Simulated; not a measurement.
**Single-point calculation, with input and output: Ta$_{23}$BN$_{24}$ (part 1 of 2)**

System: Ta$_{23}$BN$_{24}$ (defect cell, 48 atoms in the cell).
Method: DFT PBE, scalar-relativistic, plane waves, PAW, spin-polarised.

The structure derives from an entry of the Crystallography Open Database.

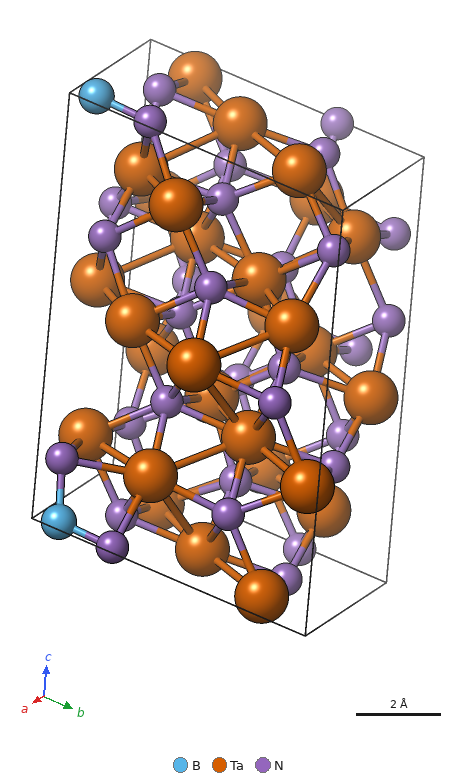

Figure 1. The structure as given in the input (ball-and-stick view of the cell of the calculation, seen slightly off an axis).

**Key numbers**

```tsv
quantity	value
outcome	converged
electrons treated	422
free energy	−237831.5001 eV
Fermi energy	21.847 eV
gap on the k-point mesh	none (metallic)
net moment of the cell	0.00 μB
integrated absolute moment	0.00 μB
largest force (length of the vector)	0.034 eV/Å
hardware	8 threads of Arm Neoverse V2, 24 GiB of memory available, shared host
wall time	3.9 min (CPU time 30 min)
peak memory	5.7 GiB
```

**Notes**

Spin–orbit coupling is left out, which matters for Ta.

**Input**
```yaml
crystal:
  lattice:
    - [-4.572, 2.639645, 4.918]
    - [4.572, -2.639645, 4.918]
    - [4.572, 7.918936, -4.918]
  atoms:
    - { symbol: B, position: [-0.0950516249, 0.0705559066, -0.0004023852] }
    - { symbol: Ta, position: [0.5169966525, 0.480568861, -0.0003151204] }
    - { symbol: Ta, position: [0.3186449709, 0.8427651375, 0.1666883125] }
    - { symbol: Ta, position: [0.8119355539, 0.3539633169, 0.1745416246] }
    - { symbol: Ta, position: [0.6874239711, 0.653933443, 0.3320574917] }
    - { symbol: Ta, position: [0.1942723247, 0.1566678042, 0.3394169507] }
    - { symbol: Ta, position: [-0.0222845231, 0.5169453402, 0.500432694] }
    - { symbol: Ta, position: [0.4768886117, 0.0162565361, 0.4989052287] }
    - { symbol: Ta, position: [0.3550986221, 0.321628894, 0.6674300919] }
    - { symbol: Ta, position: [0.8544994003, 0.8168666642, 0.6599118816] }
    - { symbol: Ta, position: [0.6371348287, 0.1789527351, 0.8248021739] }
    - { symbol: Ta, position: [0.1516117101, 0.6758169813, 0.8328650325] }
    - { symbol: Ta, position: [0.222543862, 0.2281092021, -0.000412148] }
    - { symbol: Ta, position: [0.7603657958, 0.769590621, -0.0003214455] }
    - { symbol: Ta, position: [0.6010325679, 0.0561807851, 0.1610694876] }
    - { symbol: Ta, position: [0.0978965736, 0.5551554234, 0.1623197738] }
    - { symbol: Ta, position: [0.9026273789, 0.9347309358, 0.3211384267] }
    - { symbol: Ta, position: [0.4018599684, 0.4350373081, 0.3312876492] }
    - { symbol: Ta, position: [0.2645977478, 0.7304913699, 0.5012357593] }
    - { symbol: Ta, position: [0.7631525631, 0.2291025365, 0.4983873739] }
    - { symbol: Ta, position: [0.5811402239, 0.6133468634, 0.6782397073] }
    - { symbol: Ta, position: [0.0701902359, 0.1034170001, 0.6680120931] }
    - { symbol: Ta, position: [0.9352654233, 0.3925361365, 0.8371511638] }
    - { symbol: Ta, position: [0.4396279403, 0.8949409846, 0.8385723609] }
    - { symbol: "N", position: [0.3144325403, 0.1308298424, 0.1742165631] }
    - { symbol: "N", position: [0.8069384964, 0.6382585287, 0.1618847168] }
    - { symbol: "N", position: [0.6115401458, 0.9422762985, 0.3331627977] }
    - { symbol: "N", position: [0.1081726854, 0.443645398, 0.3355498052] }
    - { symbol: "N", position: [0.9736711285, 0.8130235372, 0.4929803126] }
    - { symbol: "N", position: [0.4803009898, 0.3198004244, 0.5064029269] }
    - { symbol: "N", position: [0.2780846621, 0.6088904185, 0.6663982141] }
    - { symbol: "N", position: [0.7723407265, 0.1077964934, 0.6638977116] }
    - { symbol: "N", position: [0.6448439422, 0.4760217523, 0.8374959824] }
    - { symbol: "N", position: [0.1398404158, 0.9562287266, 0.8250759695] }
    - { symbol: "N", position: [0.9312566038, 0.2740247912, -0.0002668067] }
    - { symbol: "N", position: [0.4507081632, 0.7659888926, -0.0002326897] }
    - { symbol: "N", position: [0.3880742594, 0.541211894, 0.1611384457] }
    - { symbol: "N", position: [0.908913028, 0.0628298123, 0.1465862969] }
    - { symbol: "N", position: [0.6893812601, 0.3559722097, 0.3333521589] }
    - { symbol: "N", position: [0.1958718479, 0.8525453502, 0.3295288726] }
    - { symbol: "N", position: [0.0572918169, 0.2245819256, 0.5011714333] }
    - { symbol: "N", position: [0.5556677356, 0.7231710007, 0.498155019] }
    - { symbol: "N", position: [0.3557363948, 0.0223916538, 0.6661312647] }
    - { symbol: "N", position: [0.8661239102, 0.5228201777, 0.6699621659] }
    - { symbol: "N", position: [0.7619292153, 0.9158374859, 0.8526349298] }
    - { symbol: "N", position: [0.2265918818, 0.3798414544, 0.8381590339] }
    - { symbol: "N", position: [0.0422271671, 0.6949809461, -0.0002515293] }
    - { symbol: "N", position: [0.5263007463, 0.1886159755, -0.0002531593] }
magnetization:
  spin_polarized: true
basis:
  ecutwfc: 420
  fft_grid_basis: typed
kpoints:
  mp_grid: { grid: [2, 2, 2] }
hamiltonian:
  xc: pbe
  pseudopotentials: { kind: paw }
scf:
  occupations: { method: gaussian, width: 0.05 }
  n_extra_bands: 18
output:
  forces: true
  stress: false
  eigenvalues: true
  bader: false
  write_density: false
  volumetric_format: npy
  populations: true
  band_densities:
    - { e_range: [-0.25, 0.25] }
    - { e_range: [-1.2, 0.0] }
    - { e_range: [0.0, 1.2] }
  dos:
    e_range: [-30, 8]
    de: 0.02
    method: { smearing: { sigma: 0.03, scheme: gaussian } }
    projected: { site_lists: { B: [B], "N": ["N"], Ta: [Ta] } }
checkpoint:
  read: start.run
  write: ck
  compress: false
  write_wavefunctions: false
  write_every: 100000
```

Launch command:
```bash
dft run input.yaml --threads 8 --pin off --max-ram 16384MiB --backend cpu --events-out ev --progress --plain --runs-dir out
```

**The program's output**
```
Warning: checkpoint.read: spin seed differs: saved 7dbc6fad317e…, current 083a080d8c0e…; the loaded state replaces the seed-built initial guess (but the starting_ns of a DFT+U solve that opens without the state's occupation matrices), so the run may converge into the producing seed's basin, or, where the symmetry group that follows from this deck's starting moments and starting_ns does not hold the saved magnetisation, lose that magnetisation at its first build. Where atoms have moved since the state was saved, this difference can also decide whether moments are moved with them. A self-consistent run of this deck without the state starts from its starting moments and, under a DFT+U term, its starting_ns
scf.n_extra_bands = 18 over 211 filled bands (N_el = 422.0): the run solves 229 bands
Engine: dft, aarch64-unknown-linux-gnu
Pseudopotentials: kind: paw
Pseudopotential: B, paw, valence charge 3, recommended cutoff 420 eV (normal), B.paw
Pseudopotential: Ta, paw, valence charge 13, recommended cutoff 420 eV (normal), Ta.paw
Pseudopotential: N, paw, valence charge 5, recommended cutoff 420 eV (normal), N.paw
Functional definition: PBE
  parameter kappa = 0.804
  parameter beta = 0.06672455060314922
  exchange = pbe_x(kappa = kappa, mu = beta*pi^2/3)
  correlation = pbe_c(beta = beta)
Crystal: 48 atoms, lattice volume = 474.821 Å³
Basis set: ecut = 420 eV, 9315 PW (Γ), exchange–correlation on 100×100×144 points (8 copies of the dense FFT grid, shifted against one another)
Bands: 229, of which v1, the nominal top of the filled ones, is band 211 counted from 1 (210 counted from 0)
Symmetry: 1 space group operations
Space group: P1 (ITA 1), of the structure as read, at distance tolerance 7.8e-5 Å
k-points: 8
Non-local potential: B, projectors of the file, l = 0: 2, l = 1: 2, l = 2: 1
Non-local potential: Ta, projectors of the file, l = 0: 3, l = 1: 2, l = 2: 2, l = 3: 1
Non-local potential: N, projectors of the file, l = 0: 2, l = 1: 2, l = 2: 1
PAW form: soft (Blöchl's): semilocal exchange-correlation on the pseudo side does not see the compensation charge
PAW one-centre angular grid: B, 110 points (default); XC on 64 Gauss nodes
PAW one-centre angular grid: Ta, 590 points (default); XC on 64 Gauss nodes
PAW one-centre angular grid: N, 110 points (default); XC on 64 Gauss nodes
Initial density: read from a saved state, or passed on in memory by an earlier SCF of this step, an earlier step, the calling program or the single point that the run made first
Stability of the state it starts from, as read at its close in the collinear treatment: not read negative (Ritz values of 1 − χ₀K, real part plus size of imaginary part, from 1.1 to 1.2, by its mixing steps under no symmetry); its run was given moments
Initial wavefunctions: pseudopotential atomic-orbital guess
Functional: x = pbe(κ = 0.804, μ = 0.2195149727645171), c = pbe(β = 0.06672455060314922)
iter 1 solved again at ethr=4.68e-8 eV; its pass at ethr=3.10e-3 eV (dr2=1.97e-4 eV) is discarded
SCF iter   1: F=—  HF=-237831.499996 eV  |F-HF|=—  |Δ(HF+E_count)|=         —  Δρ=5.25e-7 (↑5.25e-7 ↓5.23e-7)  dr2=6.17e-9  dr2_m=7.61e-13  M=-0.000 μB ∫|m|=0.000 μB  β_m=0.30  ethr=4.68e-8  ⟨swp⟩=4.0  Hψ=26684  notcnv=0
eigensolver tolerance schedule: the retry pair's looser diagonalisation over-reported the residual by 31997.81 of it (diagonalisation noise at 0.93 of the residual, at the tolerance the schedule requests for it); recorded, not acted on — ethr = c·dr2/N_el stays at c = 1.0e-1
preconditioner: auto → Kerker (q_TF=auto, 2.675 Å⁻¹)  [metal: Δε(μ)=0.037 eV  Ē_g=8.566 eV  σ=0.050 eV  W_gap=0.37  n_scr=154 (ndim 8)  ℏωp=26.3 eV  f_vac=0.000  D(μ)=14.92/eV (n_scr^D=108)]
spin=Collinear: Kerker preconditioning applied to the charge; magnetization (m = ρ↑ − ρ↓) channel mixes plain (no charge-response kernel on spin).
SCF iter   2: F=—  HF=-237831.500088 eV  |F-HF|=—  |Δ(HF+E_count)|=   9.18e-5  Δρ=3.01e-7 (↑3.01e-7 ↓2.98e-7)  dr2=2.82e-9  dr2_m=3.65e-13  M=-0.000 μB ∫|m|=0.000 μB  β_m=0.42  ethr=1.46e-12  ⟨swp⟩=10.5  Hψ=14280  notcnv=0
SCF iter   3: F=-237831.500088 eV  HF=-237831.500088 eV  |F-HF|=4.95e-10  |Δ(HF+E_count)|=  2.91e-11  Δρ=1.76e-7 (↑1.76e-7 ↓1.74e-7)  dr2=1.02e-9  dr2_m=1.81e-13  M=-0.000 μB ∫|m|=0.000 μB  ethr=1.00e-12  ⟨swp⟩=1.0  Hψ=7424  notcnv=0
SCF 1 converged in 3 iterations: F = -237831.500088 eV  dr2 = 1.02e-9
  greatest PAW one-centre occupation: 0.999 electrons in one spin orbital (limit 2), on the Ta atom at site 7 (counted from 0), in its partial waves of l = 0
NSCF: frozen V_eff on 8 k-points
SCF converged after 3 iterations
Magnetization: -0.0000 μB (211.0000 up, 211.0000 down)
Absolute magnetization: 0.0000 μB (∫|ρ↑−ρ↓|, with the PAW one-centre terms)
Spin contamination: 0.0000 ħ² per cell (⟨S²⟩ above its minimum at these occupations)
Per-site moments (μB) at R_I (Å): [(1.6486623815726464e-8, 0.6048785606378214), (-6.9232985118657365e-9, 0.8709129516560454), (4.7626444413382e-9, 0.8486292470816602), (-8.82503263835089e-9, 0.8660077254357929), (3.109032924145373e-10, 0.8820550816203021), (-1.372676172960267e-8, 0.8755301619973151), (1.4848576180284054e-10, 0.8866371217981036), (6.304870405538345e-10, 0.8862543707417966), (2.4412265829523316e-9, 0.8822220326918445), (-1.7293571167348638e-8, 0.8754374253790012), (-9.625243747931628e-9, 0.8663019079505607), (3.888763618689477e-9, 0.8486504557447243), (-3.0956124812075874e-8, 0.8581681096722009), (-9.212312248152354e-9, 0.8741825941498477), (-8.109883042562061e-9, 0.878197320312681), (-1.3743569322862978e-8, 0.8691213216007209), (2.78454658169511e-9, 0.8804904128321922), (-5.6643289366925905e-9, 0.8739576298463968), (3.994251611682761e-9, 0.8723387224865363), (3.129202082480985e-9, 0.8727675306757948), (3.004761167788734e-9, 0.8807298130199228), (-8.228654004892465e-9, 0.8741665384487681), (-1.6024767079956193e-8, 0.8692260581174044), (-8.276267082326796e-9, 0.8777771366098847), (6.931161388965812e-8, 0.8486292470816602), (1.4851776319546106e-9, 0.8660077254357929), (-1.492349790370672e-9, 0.8841499946197886), (3.992525020780919e-9, 0.8821432183562078), (7.961478236513508e-10, 0.8820550816203021), (9.559408942722739e-10, 0.8822220326918445), (-2.229314387214505e-9, 0.8842311600379823), (3.414829942552328e-9, 0.8820446639085263), (2.148195196289205e-9, 0.8663019079505607), (6.717143854349774e-8, 0.8486504557447243), (1.6532318427660676e-8, 0.6048785606378214), (-4.976207159586699e-9, 0.8849754663951597), (4.3876665472711846e-10, 0.8691213216007209), (3.3585786621538594e-8, 0.633691344385244), (2.9897705795359254e-9, 0.8680894918795928), (-1.878925618924553e-9, 0.8796112381781626), (-1.4609376464975357e-9, 0.8727675306757948), (1.251799891501279e-10, 0.8723387224865363), (2.718484726530162e-9, 0.8678237806604188), (-2.3550366345728573e-9, 0.8794060450157686), (3.4985450685661706e-8, 0.6336305601807568), (3.519822824331326e-10, 0.8692260581174044), (7.030281298609495e-8, 0.8640848977687092), (1.1210957040861987e-9, 0.8713987063247701)]
Free energy (F): -237831.500088 eV
Harris-Foulkes:  -237831.500088 eV  (|F-HF|=4.95e-10)
Internal energy: -237831.481432 eV  (E = F + TS)
E sigma→0 (E₀):  -237831.490760 eV
Entropy (-TS):   -0.018655 eV (-0.389 meV/atom)
Fermi energy:    21.847135 eV
--- Per-component energies (eV) ---
  E_band       = -552.646705
  E_kinetic    = 11901.504173
  E_local      = -14120.814742  (includes V_loc(G=0)·N_el)
  E_nonlocal   = 1493.545634
  E_hartree    = 4987.578560
  E_xc         = -6587.406369
  E_vxc        = -6683.650930  (∫ρ·V_xc dr)
  E_paw        = -196302.557321  (= ΣΔE_a)
  E_vpaw       = -3118.393858  (= ΣTr[D̂ρ^β])
  E_aug_tail   = 0.006240  (compensation charges beyond the density's cutoff)
  E_ewald      = -39203.337607
  E_smearing   = -0.018655  (= −TS)
  E_closure    = -0.000000  (closes the sum)
  Σ components = -237831.500088   (vs F -237831.500088, Δ=0.00e0)
--- Forces (eV/Å), atoms counted from 1 ---
  atom   1  B      0.00750105     0.00502030    -0.00597466
  atom   2  Ta    -0.00335377     0.00251201     0.00823151
  atom   3  Ta     0.00518255    -0.00304772    -0.00044303
  atom   4  Ta    -0.00313792    -0.00970712    -0.00305466
  atom   5  Ta    -0.00303046    -0.00765043    -0.00136032
  atom   6  Ta    -0.00536715     0.00383137    -0.01271205
  atom   7  Ta     0.01647639     0.01097748    -0.00171773
  atom   8  Ta    -0.00256671    -0.00447263    -0.00453392
  atom   9  Ta    -0.00458226    -0.00145756     0.00350113
  atom  10  Ta    -0.00965043     0.00040150     0.00289645
  atom  11  Ta     0.03376595     0.00254585     0.00101592
  atom  12  Ta     0.00255844    -0.00263500     0.01301426
  atom  13  Ta     0.00460926     0.01070153     0.00258772
  atom  14  Ta    -0.00350565    -0.00039493    -0.00315354
  atom  15  Ta    -0.01393835    -0.00776320    -0.00863460
  atom  16  Ta    -0.00318371     0.00820202    -0.00418586
  atom  17  Ta     0.00465829     0.00022589     0.00259682
  atom  18  Ta     0.00880470    -0.00032496    -0.00108737
  atom  19  Ta    -0.00240208    -0.00602099     0.00068319
  atom  20  Ta    -0.00554035     0.00477510     0.00377619
  atom  21  Ta     0.00212784    -0.00816376    -0.00831308
  atom  22  Ta    -0.00209250    -0.00755610     0.00027512
  atom  23  Ta    -0.00958385     0.00231861     0.00006330
  atom  24  Ta    -0.02644728     0.00487495    -0.00262641
  atom  25  N     -0.01018699     0.00379691     0.00257866
  atom  26  N     -0.00293041     0.00159290     0.00531170
  atom  27  N      0.00077218    -0.00502149    -0.00158483
  atom  28  N     -0.00310790    -0.00802969     0.00457929
  atom  29  N      0.00616547    -0.00275554     0.00278534
  atom  30  N      0.00263959     0.00234584     0.00580522
  atom  31  N      0.00201966     0.00111250    -0.00162876
  atom  32  N      0.00364112     0.00259244    -0.00140377
  atom  33  N      0.00052455    -0.00168356    -0.00044222
  atom  34  N     -0.00667724     0.00316537     0.00194845
  atom  35  N      0.00280384    -0.00832430    -0.01035426
  atom  36  N      0.00975833    -0.00536074    -0.00274064
  atom  37  N      0.00116501     0.00008939     0.00663450
  atom  38  N     -0.00408837     0.00851292     0.00954460
  atom  39  N      0.00135390     0.00166845     0.00199227
  atom  40  N     -0.00153715    -0.00088917    -0.00175613
  atom  41  N      0.01186513    -0.00288472     0.00074139
  atom  42  N     -0.00463797     0.00555591     0.00347585
  atom  43  N     -0.00411771    -0.00591441     0.00107760
  atom  44  N     -0.00255693    -0.00422699    -0.00364092
  atom  45  N      0.00044021     0.01875856     0.00566280
  atom  46  N     -0.00411322     0.00480772    -0.00294250
  atom  47  N     -0.00718558     0.00688843     0.00178873
  atom  48  N      0.02068906    -0.01298913    -0.00827558
  max |Σ_I F_I| component: 1.16e-6 eV/Å
--- Band table (eV; the first three rows and the last of 16) ---
```
